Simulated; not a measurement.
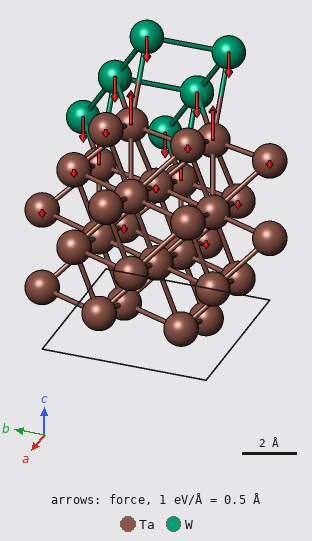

Starting geometry of a slab of composition Ta$_{5}$W (cut from the Im-3m phase) with the computed forces as red arrows. A ball-and-stick model of the 2 × 2 repeat of the cell, outlined in the plane, without the vacuum, seen from a free direction.

Case: W put at a bridge Ta-Ta site. The slab is the (1 0 0) face of Ta with W on it. 2 atoms are held fixed.

These are results of DFT PBEsol, scalar-relativistic, plane waves, PAW, not measurements. Set-up: plane-wave cutoff 420 eV; k-point mesh 9 × 9 × 1; occupations gaussian; smearing width 0.1 eV; collinear spin; dipole correction; atoms relaxed in a fixed cell; force threshold 0.03 eV/Å; at most 70 steps.

**What follows when this structure is relaxed?**

It isn't relaxed: the largest force vector, on a Ta atom, is 3.00 eV/Å. The final displacements follow the starting forces only in part (cosine between the two patterns 0.77). The largest move is that of the W atom, 0.75 Å along the normal (−c). Largest moves by element: W 0.75 Å, Ta 0.20 Å. The cell stays as it was. Some distances before and after: Ta–W 3.332 → 2.541 Å, Ta–Ta 3.077 → 3.308 Å, Ta–Ta 2.715 → 2.824 Å, Ta–Ta 3.287 → 3.261 Å. Among the angles between lasting bonds that change: Ta–W–Ta 59.0° → 80.4°, Ta–W–W 119.5° → 130.2°. After 5 accepted moves (6 points after the start) the energy has fallen by 2.139 eV per cell of the calculation. Largest force component left free by the constraints: 3 eV/Å at the start, 0.026 eV/Å at the end. The line search rejected the trial step at point 5 of the run, counted from 0. The program noted that the starting moments weren't kept. The run may lie on a higher electronic state than the lowest, so the end point isn't shown to be the ground-state structure.

Limits of the set-up: the periodic images lie only 3.3 Å apart, so the values are limited by the cell's size.

The PBEsol relaxation behind this (6 atoms in its input) took 18 min (wall time) on one thread of Intel Xeon at 2.7 GHz, with a peak memory of 0.85 GiB. Command: `dft run input.yaml --threads 1 --pin off --max-ram 2560MiB --backend cpu --events-out ev --progress --plain --runs-dir out`. The host was shared, so the time is rough. The program was a development build.
